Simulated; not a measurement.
The structure in question:

```xyz
4
Lattice="3.7806 0.0000 0.0000 0.0000 3.7806 0.0000 0.0000 0.0000 3.7806" Properties=species:S:1:pos:R:3 pbc="T T T"
Rh    0.0000    0.0000    0.0000
Rh    0.0000    1.8903    1.8903
Rh    1.8903    0.0000    1.8903
Rh    1.8903    1.8903    0.0000
```

> Say what kind of structure these coordinates give.

The element is rhodium. The lattice is face-centred cubic and the space group Fm-3m (No. 225). The structure is of the kind named face-centred cubic (Cu type). The cell holds four atoms. Rh is coordinated by twelve Rh in a cuboctahedral arrangement at 2.67 Å. The bonds build a three-dimensional framework.

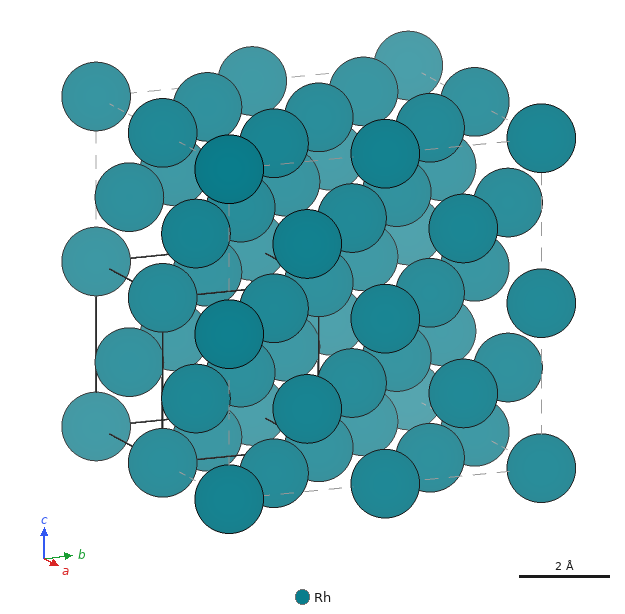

A spheres-only rendering, viewed slightly off an axis. The solid box is one conventional unit cell, and 2×2×2 cells are shown. Colours: rhodium blue.

The structure was taken from a structure as deposited in the Crystallography Open Database. What is shown is the relaxed result from the program, DFT PBEsol, scalar-relativistic, plane waves, PAW.

Cost: the PBEsol cell relaxation behind this took 62 s of wall time on one thread of Intel Xeon 6975P-C (Granite Rapids), with a peak memory of 0.71 GiB. The host was shared, so the time is rough. The program was a development build.
